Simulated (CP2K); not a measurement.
**A series of single points on RbAu**

System: RbAu (Pm-3m, 2 atoms in the cell).
Method: Kohn-Sham DFT of a periodic cell, PBEsol, GTH-PBE with UZH-TZVP basis, no spin polarisation (CP2K 2026.2).

The 6 runs differ only in the geometry, by an even scaling of the cell at fixed fractional positions. The structure derives from an entry of the Crystallography Open Database.

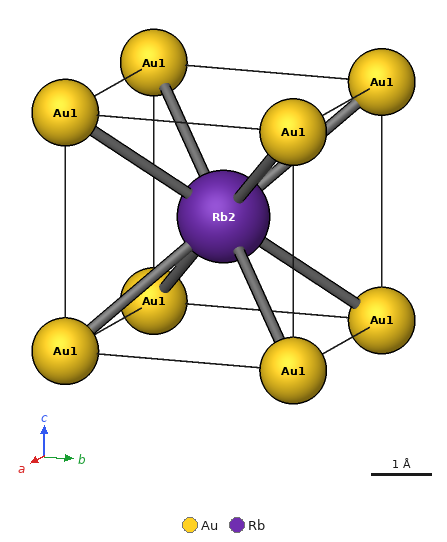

Figure 1. The structure of run 4 (ball-and-stick view of the cell of the calculation, seen slightly off an axis; atoms are numbered from 1 in the order of the input).

**Input of run 4**
```
&GLOBAL
  PROJECT rbau_eos
  RUN_TYPE ENERGY_FORCE
  PRINT_LEVEL LOW
&END GLOBAL
&FORCE_EVAL
  METHOD QS
  STRESS_TENSOR ANALYTICAL
  &DFT
    BASIS_SET_FILE_NAME BASIS_MOLOPT_UZH
    POTENTIAL_FILE_NAME POTENTIAL_UZH
    WFN_RESTART_FILE_NAME previous-RESTART.kp
    &MGRID
      CUTOFF 500
      REL_CUTOFF 60
      NGRIDS 5
    &END MGRID
    &QS
      METHOD GPW
      EPS_DEFAULT 1.0E-9
    &END QS
    &KPOINTS
      SCHEME MONKHORST-PACK 7 7 7
      GAMMA_CENTERED T
      SYMMETRY T
      SYMMETRY_BACKEND SPGLIB
    &END KPOINTS
    &SCF
      SCF_GUESS RESTART
      EPS_SCF 1.0E-6
      MAX_SCF 100
      ADDED_MOS 13
      CHOLESKY OFF
      EPS_EIGVAL 1.0E-7
      &DIAGONALIZATION ON
        ALGORITHM STANDARD
      &END DIAGONALIZATION
      &MIXING ON
        METHOD BROYDEN_MIXING
        ALPHA 0.4
        BETA 1.5
        NBUFFER 8
      &END MIXING
      &SMEAR ON
        METHOD FERMI_DIRAC
        ELECTRONIC_TEMPERATURE 116.05
      &END SMEAR
    &END SCF
    &XC
      &XC_FUNCTIONAL
        &GGA_X_PBE_SOL
        &END GGA_X_PBE_SOL
        &GGA_C_PBE_SOL
        &END GGA_C_PBE_SOL
      &END XC_FUNCTIONAL
    &END XC
    &PRINT
      &KPOINTS ON
      &END KPOINTS
      &MULLIKEN ON
      &END MULLIKEN
      &MO ON
        ENERGIES T
        OCCUPATION_NUMBERS T
        &EACH
          QS_SCF 0
        &END EACH
        ADD_LAST NUMERIC
      &END MO
    &END PRINT
  &END DFT
  &SUBSYS
    &CELL
      ABC 4.1251398638 4.1251398638 4.1251398638
      ALPHA_BETA_GAMMA 90.0000000000 90.0000000000 90.0000000000
      PERIODIC XYZ
    &END CELL
    &COORD
      SCALED
      Au  0.0000000000 0.0000000000 0.0000000000
      Rb  0.5000000000 0.5000000000 0.5000000000
    &END COORD
    &KIND Au
      BASIS_SET TZVP-MOLOPT-PBE-GTH-q11
      POTENTIAL GTH-PBE-q11
    &END KIND
    &KIND Rb
      BASIS_SET TZVP-MOLOPT-PBE-GTH-q9
      POTENTIAL GTH-PBE-q9
    &END KIND
    &PRINT
      &ATOMIC_COORDINATES ON
      &END ATOMIC_COORDINATES
      &CELL ON
      &END CELL
      &SYMMETRY ON
      &END SYMMETRY
    &END PRINT
  &END SUBSYS
  &PRINT
    &FORCES ON
    &END FORCES
    &STRESS_TENSOR ON
    &END STRESS_TENSOR
  &END PRINT
&END FORCE_EVAL
```

Command:
```bash
OMP_NUM_THREADS=1 cp2k.psmp -i rbau_eos.inp -o rbau_eos.out
```

Run 2 differs from it as follows:
```diff
-      ABC 4.1251398638 4.1251398638 4.1251398638
+      ABC 4.0426148322 4.0426148322 4.0426148322
```

**Results, with one run withheld**

```tsv
run	volume per atom (Å³)	free energy per atom, from the lowest run given (meV)	pressure (GPa)	gap on the mesh (eV)
1	32.345	1.56	0.55	0.97
2	33.034	?	?	?
3	33.722	0.00	−0.15	0.99
4	35.098	3.68	−0.69	1.01
5	35.786	7.14	−0.92	1.03
6	36.475	11.48	−1.12	1.04
```

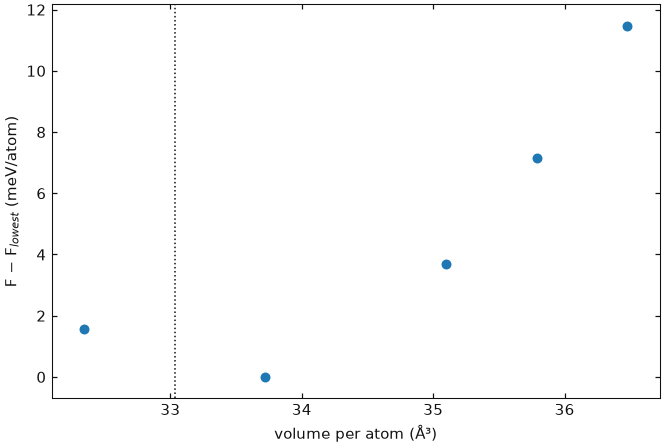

Figure 2. Free energy per atom of the runs given; the dotted line marks run 2.

What should run 2 give?

A cubic polynomial in V^(−2/3) (the Birch–Murnaghan form), fitted to the 5 runs given, misses them by at most 0.01 meV per atom. With x = V^(−2/3) − 0.09412 Å⁻², it reads F = 1.9273 − 1792 x + 3.8057e+05 x² + 2.0431e+06 x³ (meV per atom). At run 2 it gives 0.04 meV per atom, and the run itself gives 0.03. The slope of the fit gives a pressure −dF/dV of 0.17 GPa there, and the run prints 0.18 GPa. The fit has its minimum at 33.394 Å³ per atom, where V d²F/dV² gives 15.7 GPa: the bulk modulus at this level, since symmetry fixes the shape and the positions. The gap on the mesh goes, without turning, from 0.97 eV in run 1 to 1.04 eV in run 6; run 2 has 0.98 eV. These are gaps of this functional on this mesh, which can miss the band edges; they aren't the measured gap.

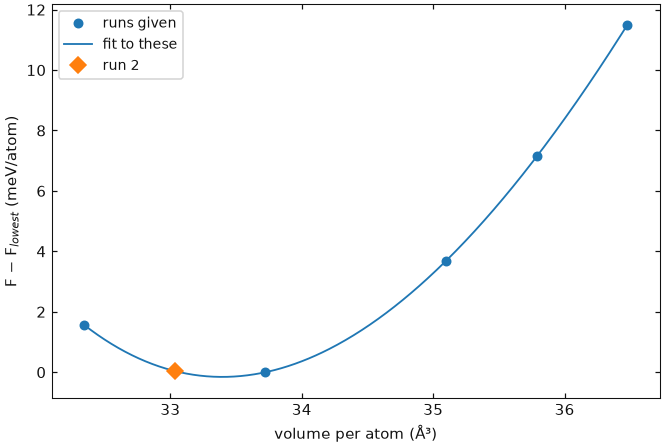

Figure 3. The fit and the withheld run.

**Some lines of the output (run 2)**
```
[...]
 MO| Band gap:            0.082217 a.u.          2.237247 eV
 MO| Band gap:            0.114620 a.u.          3.118960 eV
 MO| Band gap:            0.134429 a.u.          3.658006 eV
 MO| Band gap:            0.140519 a.u.          3.823704 eV
 MO| Band gap:            0.124039 a.u.          3.375275 eV
 MO| Band gap:            0.121150 a.u.          3.296659 eV
 MO| Band gap:            0.117690 a.u.          3.202505 eV
 MO| Band gap:            0.101639 a.u.          2.765747 eV
 MO| Band gap:            0.093315 a.u.          2.539238 eV
 MO| Band gap:            0.084454 a.u.          2.298110 eV
 MO| Band gap:            0.181265 a.u.          4.932474 eV
 MO| Band gap:            0.177902 a.u.          4.840951 eV
 MO| Band gap:            0.168001 a.u.          4.571534 eV
 MO| Band gap:            0.182294 a.u.          4.960483 eV
```

Notes: Spin–orbit coupling is left out, which matters for Au.

Run times: 6 timed runs behind this (PBEsol single point; inputs of 2 atoms) took 26 to 40 s of wall time each (median 29 s), on one thread of AMD EPYC 7R43 (Zen 3). The hosts were shared, so the times are rough.
